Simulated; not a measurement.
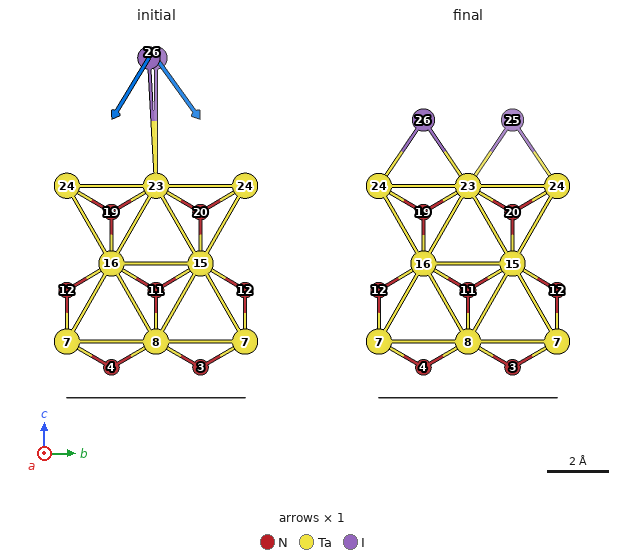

The structure of a slab of composition Ta₆IN₆ (cut from the P-6m2 phase) before (left) and after (right) a constrained relaxation, at one scale. The blue arrows give the displacements, at their true length.

The picture is a ball-and-stick view of the cell of the calculation, outlined in the plane, without the vacuum (origin shifted), seen along the a axis.

Case: 1 I2 a cell, flat, over a top Ta site. The slab is the (1 0 0) face of TaN with I2 on it. 12 atoms are held fixed.

All numbers below come from DFT PBE+D3(BJ), scalar-relativistic, plane waves, PAW.

Input
```yaml
crystal:
  lattice:
    - [5.7615861975, 0.0, 0.0]
    - [0.0, 5.8570264691, 0.0]
    - [0.0, 0.0, 23.917722665]
  atoms:
    - { symbol: "N", position: [0.0, 0.75, 0.3344800052] }
    - { symbol: "N", position: [0.0, 0.25, 0.3344800052] }
    - { symbol: "N", position: [0.5, 0.75, 0.3344800052] }
    - { symbol: "N", position: [0.5, 0.25, 0.3344800052] }
    - { symbol: Ta, position: [0.25, 0.0, 0.3698257178] }
    - { symbol: Ta, position: [0.25, 0.5, 0.3698257178] }
    - { symbol: Ta, position: [0.75, 0.0, 0.3698257178] }
    - { symbol: Ta, position: [0.75, 0.5, 0.3698257178] }
    - { symbol: "N", position: [0.0, 0.5, 0.4405171431] }
    - { symbol: "N", position: [0.0, 0.0, 0.4405171431] }
    - { symbol: "N", position: [0.5, 0.5, 0.4405171431] }
    - { symbol: "N", position: [0.5, 0.0, 0.4405171431] }
    - { symbol: Ta, position: [0.25, 0.75, 0.477164531] }
    - { symbol: Ta, position: [0.25, 0.25, 0.477164531] }
    - { symbol: Ta, position: [0.75, 0.75, 0.477164531] }
    - { symbol: Ta, position: [0.75, 0.25, 0.477164531] }
    - { symbol: "N", position: [0.0, 0.25, 0.5477851836] }
    - { symbol: "N", position: [0.0, 0.75, 0.5477851836] }
    - { symbol: "N", position: [0.5, 0.25, 0.5477851836] }
    - { symbol: "N", position: [0.5, 0.75, 0.5477851836] }
    - { symbol: Ta, position: [0.25, 0.5, 0.5839315579] }
    - { symbol: Ta, position: [0.25, 0.0, 0.5839315579] }
    - { symbol: Ta, position: [0.75, 0.5, 0.5839315579] }
    - { symbol: Ta, position: [0.75, 0.0, 0.5839315579] }
    - { symbol: I, position: [0.25, 0.5, 0.7595335606] }
    - { symbol: I, position: [0.7280013105, 0.4599683859, 0.7595335606] }
basis:
  ecutwfc: 420
kpoints:
  mp_grid: { grid: [3, 3, 1] }
hamiltonian:
  xc: pbe
  dispersion: d3bj
scf:
  occupations: { method: gaussian, width: 0.1 }
output:
  forces: true
  eigenvalues: true
  write_density: true
  write_potential: true
  elf: true
  volumetric_format: npy
relax:
  adjacent_minimum: "off"
  f_tol: 0.04
  max_steps: 100
  constraints: [{ sites: [0, 1, 2, 3, 4, 5, 6, 7, 8, 9, 10, 11] }]
efield:
  axis: 3
  dipole_correction: true
  ramp_width: 0.04
```

Command:
```bash
dft run input.yaml --threads 4 --pin off --max-ram 10240MiB --backend cpu --events-out ev --progress --plain --runs-dir out
```

### Summarise the run.

Over 24 accepted moves (25 points after the start) the energy falls by 5.886 eV per cell of the calculation. Largest force component left free by the constraints: 0.61 eV/Å at the start, 0.0052 eV/Å at the end. 1 step only repeated the SCF at the same geometry. The largest move is that of I25, 2.89 Å at 45° to the normal (−c side). Largest moves by element: I 2.89 Å, Ta 0.01 Å, N 0.01 Å. The cell stays as it was. Near-neighbour distances that change, for instance: Ta24–I25 5.875 → 2.987 Å, Ta22–I26 5.699 → 2.988 Å, Ta22–I25 5.120 → 2.988 Å, Ta23–I25 5.093 → 2.987 Å. New near contacts form, among them: Ta21–I26 (5.03 → 2.99 Å), Ta22–I25 (5.12 → 2.99 Å), Ta22–I26 (5.70 → 2.99 Å), Ta23–I25 (5.09 → 2.99 Å). Near contacts open, among them: I25–I26 (2.76 → 4.11 Å), I25–I26 (3.02 → 4.11 Å).

Limits of the set-up: the periodic images lie only 5.8 Å apart, so the values are limited by the cell's size.

The PBE+D3(BJ) relaxation behind this (26 atoms in its input) took 13 min of wall time on 4 threads of Intel Xeon Platinum 8488C (Sapphire Rapids), with a peak memory of 2.6 GiB. The host was shared, and the program was a development build.
